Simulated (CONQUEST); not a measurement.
## A series of single points on BeTe

System: BeTe (F-43m, 4 atoms in the cell).
Method: Kohn-Sham DFT of a periodic cell, PBEsol, PseudoDojo NC PBEsol, no spin polarisation (CONQUEST 1.3).

The 7 runs differ only in the geometry, by an even scaling of the cell at fixed fractional positions. The structure derives from an entry of the Crystallography Open Database.

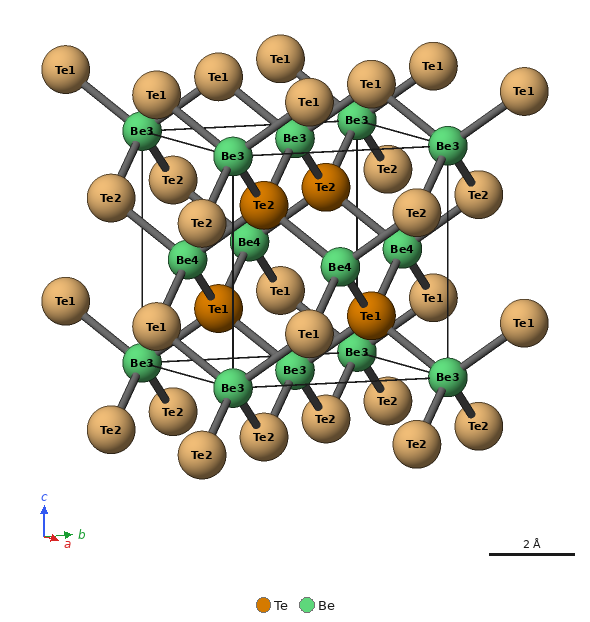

Figure 1. The structure of run 4 (ball-and-stick view of the cell 2 times as large as that of the calculation, set on its symmetry axes, seen slightly off an axis; neighbours outside the cell are drawn fainter; atoms are numbered from 1 in the order of the input). An atom can appear more than once, as a periodic image.

## Input of run 4
```
IO.Title BeTe
IO.Coordinates coords.dat
IO.FractionalAtomicCoords T
IO.Iprint 2
IO.Iprint_init 1
General.NumberOfSpecies 2
General.PseudopotentialType hamann
AtomMove.TypeOfRun static
AtomMove.FullStress T
Grid.PointsAlongX 40
Grid.PointsAlongY 40
Grid.PointsAlongZ 60
DM.SolutionMethod diagon
Diag.MPMesh T
Diag.GammaCentred T
Diag.MPMeshX 7
Diag.MPMeshY 7
Diag.MPMeshZ 5
Diag.kT 0.00183747
minE.SCTolerance 1e-6
SC.MaxIters 100
IO.AtomChargeOutput T
%block ChemicalSpeciesLabel
1 127.600 Te
2 9.010 Be
%endblock
```

Command:
```bash
OMP_NUM_THREADS=1 Conquest
```

Lattice vectors (Å) and fractional positions of run 4:
```
   3.917372    0.000000    0.000000
   0.000000    3.917372    0.000000
   0.000000    0.000000    5.540000
Te  0.000000  0.500000  0.250000
Te  0.500000  0.000000  0.750000
Be  0.000000  0.000000  0.000000
Be  0.500000  0.500000  0.500000
```

Run 3 has the same physical settings and fractional positions; its lattice vectors (Å) are:
```
   3.891080    0.000000    0.000000
   0.000000    3.891080    0.000000
   0.000000    0.000000    5.502818
```

## Results, with one run withheld

| run | volume per atom (Å³) | free energy per atom, from the lowest run given (meV) | pressure (GPa) | gap on the mesh (eV) |
| --- | --- | --- | --- | --- |
| 1 | 19.979 | 54.01 | 8.20 | 1.69 |
| 2 | 20.404 | 34.59 | 6.40 | 1.75 |
| 3 | 20.829 | ? | ? | ? |
| 4 | 21.254 | 9.12 | 3.18 | 1.86 |
| 5 | 21.679 | 2.88 | 1.61 | 1.92 |
| 6 | 22.104 | 0.06 | 0.51 | 1.96 |
| 7 | 22.529 | 0.00 | −0.51 | 2.01 |

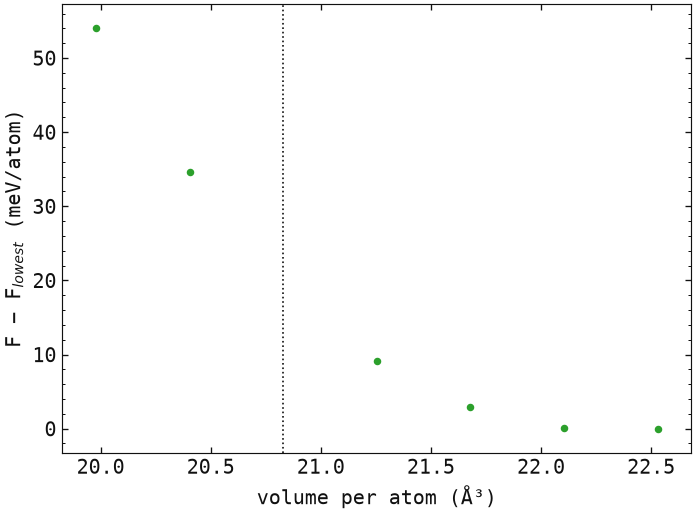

Figure 2. Free energy per atom of the runs given; the dotted line marks run 3.

Fit the runs given and predict run 3.

A cubic polynomial in V^(−2/3) (the Birch–Murnaghan form), fitted to the 6 runs given, misses them by at most 0.20 meV per atom. With x = V^(−2/3) − 0.13017 Å⁻², it reads F = 8.57 + 4613.6 x + 6.0062e+05 x² + 1.7166e+06 x³ (meV per atom). At run 3 it gives 19.69 meV per atom, and the run itself gives 19.72. The slope of the fit gives a pressure −dF/dV of 4.70 GPa there, and the run prints 4.79 GPa. The two needn't agree exactly: the fit is approximate, and the printed stress is taken on a finite basis. The fit has its minimum at 22.289 Å³ per atom, where V d²F/dV² gives 59.1 GPa: the bulk modulus at this level, since symmetry fixes the shape and the positions. The gap on the mesh goes, without turning, from 1.69 eV in run 1 to 2.01 eV in run 7; run 3 has 1.81 eV. These are gaps of this functional on this mesh, which can miss the band edges; they aren't the measured gap.

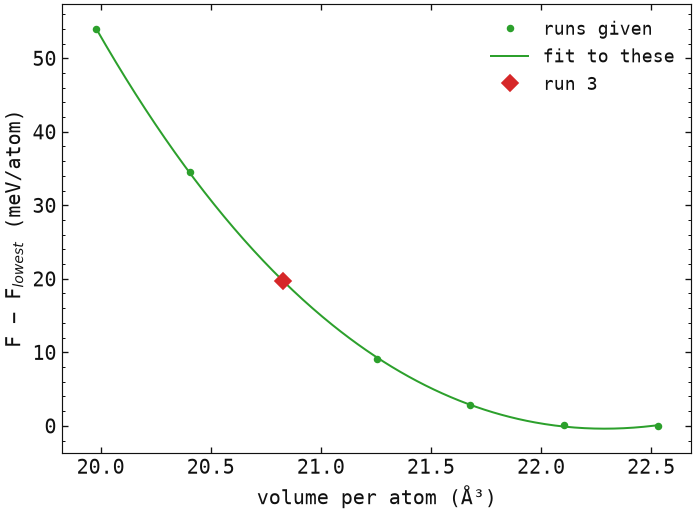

Figure 3. The fit and the withheld run.

## Some lines of the output (run 3)
```
[...]
      Using Fermi-Dirac smearing
          DFT Total Energy                 :      -237.126179625666879 Ha
          DFT Total Energy                 :      -237.132385046049620 Ha
          DFT Total Energy                 :      -237.132480691274282 Ha
          DFT Total Energy                 :      -237.132484246452663 Ha
          DFT Total Energy                 :      -237.132484434589543 Ha
          DFT Total Energy                 :      -237.132484437580445 Ha
      |* DFT total energy        =      -237.132484437580445 Ha
    force: Average pressure:      4.78793942 GPa
```

Notes: With a small basis of atomic orbitals these values can differ much from converged plane-wave results.

Timing: 7 timed runs behind this (PBEsol equation of state) took 48 to 59 s of wall time each (median 55 s), on one thread of AMD EPYC 7R43 (Zen 3). The hosts were shared with other jobs.
